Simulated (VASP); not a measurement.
**Electronic-structure run, with input and output: TiO$_{2}$ (part 2 of 2)**

TiO$_{2}$ (I4₁/amd, 6 atoms in the cell); Kohn-Sham DFT of a periodic cell, revPBE, VASP PAW PBE potentials, recommended, no spin polarisation (VASP 6.6.1); cutoff 520 eV, 10×10×10 k-mesh, fermi-dirac of 0.05 eV. The structure derives from an entry of the Crystallography Open Database.

Geometry of the input (Å; fractional positions):
```
-1.8921  1.8921  4.7573
1.8921  -1.8921  4.7573
1.8921  1.8921  -4.7573
Ti 0.7500  0.2500  0.5000
Ti 0.0000  0.0000  0.0000
O  0.7919  0.7919  0.0000
O  0.5419  0.0419  0.5000
O  0.9581  0.4581  0.5000
O  0.2081  0.2081  0.0000
```

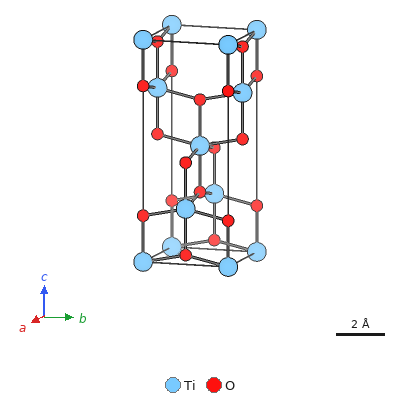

**Figure 1.** The structure (ball-and-stick view of the cell 2 times as large as that of the calculation, set on its symmetry axes, seen slightly off an axis).

Parts of OUTCAR, continued
```
   k-points           NKPTS =    102   k-points in BZ     NKDIM =    102   number of bands    NBANDS=     28
   number of dos      NEDOS =    301   number of ions     NIONS =      6
   total plane-waves  NPLWV =  74088
   dimension x,y,z NGX =    42 NGY =   42 NGZ =   42
   dimension x,y,z NGXF=    84 NGYF=   84 NGZF=   84
   ions per type =               2   4
   NGX,Y,Z   is equivalent  to a cutoff of  12.79, 12.79, 12.79 a.u.
   NGXF,Y,Z  is equivalent  to a cutoff of  25.58, 25.58, 25.58 a.u.
 SYSTEM =  TiO2
   PREC   = accura    normal or accurate (medium, high low for compatibility)
   ISTART =      0    job   : 0-new  1-cont  2-samecut
   ICHARG =      2    charge: 1-file 2-atom 10-const
   ISPIN  =      1    spin polarized calculation?
   LNONCOLLINEAR =      F non collinear calculations
   LSORBIT =      F    spin-orbit coupling
   LASPH  =      T    aspherical Exc in radial PAW
   ENCUT  =  520.0 eV  38.22 Ry    6.18 a.u.  10.15 10.15 10.15*2*pi/ulx,y,z
   NELM   =     60;   NELMIN=  2; NELMDL= -5     # of ELM steps
   EDIFF  = 0.1E-06   stopping-criterion for ELM
   LREAL  =      F    real-space projection
   EDIFFG = 0.1E-05   stopping-criterion for IOM
   NSW    =      0    number of steps for IOM
   IBRION =     -1    ionic relax: 0-MD 1-quasi-New 2-CG
   NFREE  =      0    steps in history (QN), initial steepest desc. (CG)
   ISIF   =      2    stress and relaxation
   ISYM   =      2    0-nonsym 1-usesym 2-fastsym
   POTIM  = 0.5000    time-step for ionic-motion
   TEBEG  =    0.0;   TEEND  =   0.0 temperature during run
   PSTRESS=    0.0 pullay stress
   NELECT =      48.0000    total number of electrons
   NUPDOWN=      -1.0000    fix difference up-down
   EMIN   =  10.00;   EMAX   =-10.00  energy-range for DOS
   EFERMI =   0.00;   METHOD = LEGACY
   ISMEAR =    -1;   SIGMA  =   0.05  broadening in eV -4-tet -1-fermi 0-gaus
   EFERMI_NEDOS =   21; number of points for ismear=-14 and -15
   IALGO  =     38    algorithm
   IMIX   =      4    mixing-type and parameters
     AMIX     =   0.40;   BMIX     =  1.00
     AMIX_MAG =   1.60;   BMIX_MAG =  1.00
  volume/ion in A,a.u.               =      11.35        76.62
  Fermi-wavevector in a.u.,A,eV,Ry     =   1.456752  2.752862 28.873289  2.122127
  Thomas-Fermi vector in A             =   2.573634
   LORBIT       =      0    0 simple, 1 ext, 2 COOP (PROOUT), +10 PAW based schemes
   GGA     = RE    functional components
   LHFCALC =     F    Hartree Fock is set to
   AEXX    =    0.0000 exact exchange contribution
   IVDW    =     0    specifies the selected vdW correction
   LEPSILON=     F    determine dielectric tensor
   LRPA    =     F    only Hartree local field effects (RPA)
 non-spin polarized calculation
  energy-cutoff  :      520.00
  volume of cell :       68.13
 maximum number of plane-waves:      1850
 NGX is ok and might be reduce to    42
   NGX = 21   NGY = 21   NGZ = 21

 number of electron      47.9999989 magnetization

 Free energy of the ion-electron system (eV)
  ---------------------------------------------------
  ext. energy  EPLUGINS =         0.00000000
  ---------------------------------------------------
  free energy    TOTEN  =       -51.70097518 eV

  energy without entropy =      -51.70097518  energy(sigma->0) =      -51.70097518

 E-fermi :   4.5647     XC(G=0): -10.5042     alpha+bet :-12.6438

 val. band max:        3.5059523195   @ k =  -0.4000   0.4000   0.0000
 cond. band min:       5.6522423489   @ k =   0.0000   0.0000   0.0000
 fundamental gap:      2.1462900295
 Fermi energy:         4.5646634440

 k-point     1 :       0.0000    0.0000    0.0000
  band No.  band energies     occupation
      1     -52.9840      2.00000
      2     -52.9241      2.00000
      3     -29.3947      2.00000
      4     -29.1565      2.00000
      5     -29.1565      2.00000
      6     -29.0851      2.00000
      7     -29.0851      2.00000
      8     -29.0023      2.00000
      9     -14.2073      2.00000
     10     -13.2031      2.00000
     11     -13.0655      2.00000
     12     -12.7253      2.00000
     13      -0.4260      2.00000
     14      -0.2939      2.00000
     15      -0.2939      2.00000
     16       0.1203      2.00000
     17       1.4546      2.00000
     18       1.4546      2.00000
     19       1.5028      2.00000
     20       2.7468      2.00000
     21       2.7631      2.00000
     22       2.7631      2.00000
     23       3.0469      2.00000
     24       3.0469      2.00000
     25       5.6522      0.00000
     26       6.3823      0.00000
     27       7.5256      0.00000
     28       7.5262      0.00000

 k-point     2 :       0.1000   -0.0000    0.0000
  band No.  band energies     occupation
      1     -52.9827      2.00000
      2     -52.9249      2.00000
      3     -29.3920      2.00000
      4     -29.1695      2.00000
      5     -29.1575      2.00000
      6     -29.0904      2.00000
      7     -29.0836      2.00000
      8     -29.0027      2.00000
      9     -14.1534      2.00000
     10     -13.1735      2.00000
     11     -13.0502      2.00000
     12     -12.7148      2.00000
     13      -0.4610      2.00000
     14      -0.4259      2.00000
     15      -0.2848      2.00000
     16       0.1089      2.00000
     17       1.4159      2.00000
     18       1.4397      2.00000
     19       1.5797      2.00000
     20       2.5221      2.00000
     21       2.7061      2.00000
     22       2.7508      2.00000
     23       2.8960      2.00000
     24       3.0662      2.00000
     25       5.8863      0.00000
     26       6.4214      0.00000
     27       7.2321      0.00000
     28       7.3753      0.00000

 k-point     3 :       0.2000   -0.0000    0.0000
  band No.  band energies     occupation
      1     -52.9791      2.00000
      2     -52.9275      2.00000
      3     -29.3850      2.00000
      4     -29.2022      2.00000
      5     -29.1598      2.00000
      6     -29.1027      2.00000
      7     -29.0796      2.00000
      8     -29.0061      2.00000
      9     -14.0123      2.00000
     10     -13.1035      2.00000
     11     -13.0026      2.00000
     12     -12.6829      2.00000
     13      -0.7960      2.00000
     14      -0.4152      2.00000
     15      -0.2588      2.00000
     16       0.0911      2.00000
     17       1.1920      2.00000
     18       1.4021      2.00000
     19       1.6766      2.00000
     20       2.0419      2.00000
     21       2.3849      2.00000
     22       2.7443      2.00000
     23       2.7728      2.00000
     24       3.0420      2.00000
     25       6.3573      0.00000
     26       6.5673      0.00000
     27       6.9040      0.00000
     28       7.1649      0.00000

 k-point     4 :       0.3000   -0.0000    0.0000
  band No.  band energies     occupation
      1     -52.9739      2.00000
      2     -52.9312      2.00000
      3     -29.3766      2.00000
      4     -29.2415      2.00000
      5     -29.1624      2.00000
      6     -29.1145      2.00000
      7     -29.0751      2.00000
      8     -29.0143      2.00000
      9     -13.8411      2.00000
     10     -13.0345      2.00000
     11     -12.9183      2.00000
     12     -12.6398      2.00000
     13      -1.0553      2.00000
     14      -0.3688      2.00000
     15      -0.2215      2.00000
     16       0.0391      2.00000
     17       0.6361      2.00000
     18       1.3611      2.00000
     19       1.6748      2.00000
     20       1.7164      2.00000
     21       1.9864      2.00000
     22       2.6917      2.00000
     23       2.7241      2.00000
     24       2.9579      2.00000
     25       6.5813      0.00000
     26       6.8725      0.00000
     27       6.9770      0.00000
     28       7.1264      0.00000

 k-point     5 :       0.4000    0.0000    0.0000
  band No.  band energies     occupation
      1     -52.9690      2.00000
      2     -52.9351      2.00000
      3     -29.3693      2.00000
      4     -29.2742      2.00000
      5     -29.1642      2.00000
      6     -29.1200      2.00000
      7     -29.0717      2.00000
      8     -29.0242      2.00000
      9     -13.7100      2.00000
     10     -12.9937      2.00000
     11     -12.8039      2.00000
     12     -12.6207      2.00000
     13      -1.0930      2.00000
     14      -0.3694      2.00000
     15      -0.1857      2.00000
     16      -0.1818      2.00000
     17       0.2078      2.00000
     18       1.3420      2.00000
     19       1.5416      2.00000
     20       1.6032      2.00000
     21       1.6870      2.00000
     22       2.6124      2.00000
     23       2.6952      2.00000
     24       2.8962      2.00000
     25       6.7097      0.00000
     26       7.0138      0.00000
     27       7.1158      0.00000
     28       7.1642      0.00000

 [... the levels of 18 k-points are left out ...]

 k-point    24 :       0.4000    0.3000    0.0000
  band No.  band energies     occupation
      1     -52.9577      2.00000
      2     -52.9434      2.00000
      3     -29.3538      2.00000
      4     -29.3150      2.00000
      5     -29.2029      2.00000
      6     -29.1704      2.00000
      7     -29.0531      2.00000
      8     -29.0298      2.00000
      9     -13.1944      2.00000
     10     -12.8712      2.00000
     11     -12.6748      2.00000
     12     -12.5915      2.00000
     13      -1.1238      2.00000
     14      -1.0356      2.00000
     15      -0.2697      2.00000
     16      -0.0279      2.00000
     17       0.0414      2.00000
     18       0.2577      2.00000
     19       0.7578      2.00000
     20       0.9132      2.00000
     21       1.6869      2.00000
     22       2.4072      2.00000
     23       3.0499      2.00000
     24       3.3183      2.00000
     25       6.7017      0.00000
     26       6.8698      0.00000
     27       7.0955      0.00000
     28       7.2243      0.00000

 [... further k-points ...]

------------------------ aborting loop because EDIFF is reached ----------------------------------------

  FORCE on cell =-STRESS in cart. coord.  units (eV):
  Direction    XX          YY          ZZ          XY          YZ          ZX
  --------------------------------------------------------------------------------------
  -------------------------------------------------------------------------------------
  Total        3.7074902      3.7074902      4.3131116      0.0000000      0.0000000      0.0000000
  in kB       87.1930550     87.1930550    101.4361074      0.0000000      0.0000000      0.0000000
  external PRESSURE =      91.9407391 kB  Pullay stress =       0.0000000 kB

 VOLUME and BASIS-vectors are now :
 -----------------------------------------------------------------------------
  energy-cutoff  :      520.00
  volume of cell :       68.13
      direct lattice vectors                 reciprocal lattice vectors
    -1.892100000  1.892100000  4.757300000     0.000000000  0.264256646  0.105101633
     1.892100000 -1.892100000  4.757300000     0.264256646  0.000000000  0.105101633
     1.892100000  1.892100000 -4.757300000     0.264256646  0.264256646  0.000000000

 POSITION                                       TOTAL-FORCE (eV/Angst)
 -----------------------------------------------------------------------------------
      0.00000      1.89210      2.37865        -0.000000     -0.000000      0.000000
      0.00000      0.00000      0.00000        -0.000000     -0.000000      0.000000
      0.00000      0.00000      7.53461        -0.000000      0.000000     -0.172290
      0.00000      1.89210      0.39866         0.000000     -0.000000     -0.172290
      0.00000      1.89210      4.35864         0.000000     -0.000000      0.172290
      0.00000      0.00000      1.97999        -0.000000      0.000000      0.172290
 -----------------------------------------------------------------------------------
    total drift:                                0.000000      0.000000      0.000000

  FREE ENERGIE OF THE ION-ELECTRON SYSTEM (eV)
  ---------------------------------------------------
  free  energy   TOTEN  =       -51.7009751822 eV

  energy  without entropy=      -51.7009751822  energy(sigma->0) =      -51.70097518
```

CONTCAR
```
TiO2
   1.00000000000000
    -1.8920999999999999    1.8920999999999999    4.7572999999999999
     1.8920999999999999   -1.8920999999999999    4.7572999999999999
     1.8920999999999999    1.8920999999999999   -4.7572999999999999
  Ti              O
     2     4
Direct
     0.7500000000000000    0.2500000000000000    0.5000000000000000
     0.0000000000000000    0.0000000000000000    0.0000000000000000
     0.7918999999999983    0.7918999999999983    0.0000000000000000
     0.5418999999999983    0.0418999999999983    0.5000000000000000
     0.9581000000000017    0.4581000000000017    0.5000000000000000
     0.2081000000000017    0.2081000000000017    0.0000000000000000

  0.00000000E+00  0.00000000E+00  0.00000000E+00
  0.00000000E+00  0.00000000E+00  0.00000000E+00
  0.00000000E+00  0.00000000E+00  0.00000000E+00
  0.00000000E+00  0.00000000E+00  0.00000000E+00
  0.00000000E+00  0.00000000E+00  0.00000000E+00
  0.00000000E+00  0.00000000E+00  0.00000000E+00
```

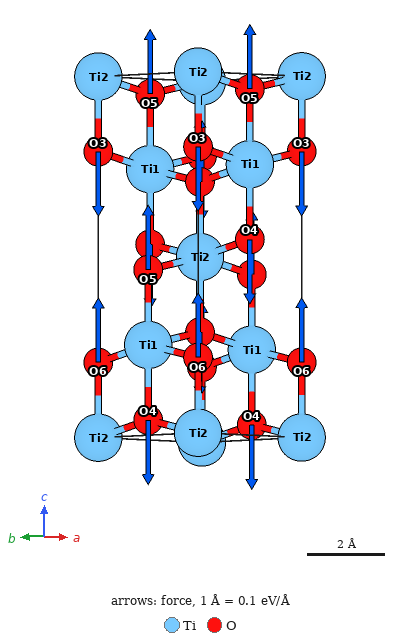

**Figure 2.** Forces on the atoms as blue arrows (ball-and-stick view of the cell 2 times as large as that of the calculation, set on its symmetry axes, seen at an oblique angle; atoms are numbered from 1 in the order of the input). The largest act on all 4 O atoms (0.17 eV/Å). The geometry is not a stationary point of this energy.

Command: `mpirun -np 1 vasp_std > vasp.out`.
